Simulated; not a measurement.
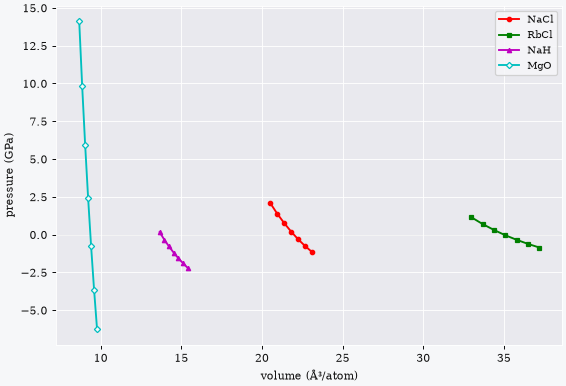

Plotted: pressure against volume, with one curve for each compound, for MgO, NaCl, NaH and RbCl (all in space group Fm-3m (No. 225)).

Method: all-electron LAPW DFT, no spin polarisation; energies at scaled volumes of the given cell, shape and fractions fixed, counted from the fit's minimum, third-order Birch-Murnaghan fit. Level: PBEsol.

| setting | value |
| --- | --- |
| occupations | Fermi–Dirac |
| smearing width | 0.05 eV |
| potentials | all electron LAPW, scalar relativistic |

Settings that differ: NaCl: k mesh 8×8×8; RbCl: k mesh 7×7×7; NaH: k mesh 9×9×9; MgO: k mesh 11×11×11.

Q: Order the curves by fitted equilibrium volume, smallest first.

A: MgO 9.359, NaH 13.749, NaCl 21.979, RbCl 35.016 Å³/atom.

Q: For NaCl: how does the pressure vary with volume?

A: It falls from 2.11 GPa at volume 20.50 Å³/atom to −1.16 GPa at 23.12 Å³/atom, and changes sign near 21.98 Å³/atom.

Q: For RbCl: what does the pressure do across the range?

A: It falls from 1.15 GPa at volume 32.99 Å³/atom to −0.85 GPa at 37.20 Å³/atom, and changes sign near 35.01 Å³/atom.

Q: For NaH: read off the course of the pressure.

A: It falls from 0.17 GPa at volume 13.66 Å³/atom to −2.20 GPa at 15.40 Å³/atom, and changes sign near 13.75 Å³/atom.

Q: For MgO: what does the pressure do across the range?

A: It falls from 14.13 GPa at volume 8.6681 Å³/atom to −6.25 GPa at 9.7747 Å³/atom, and changes sign near 9.36 Å³/atom.

Timing: 4 timed runs behind this (PBEsol equation of state; inputs of 2 atoms) took 15 to 43 s of wall time each, on one thread of various Arm Neoverse processors. The hosts were shared, and the program was a development build.
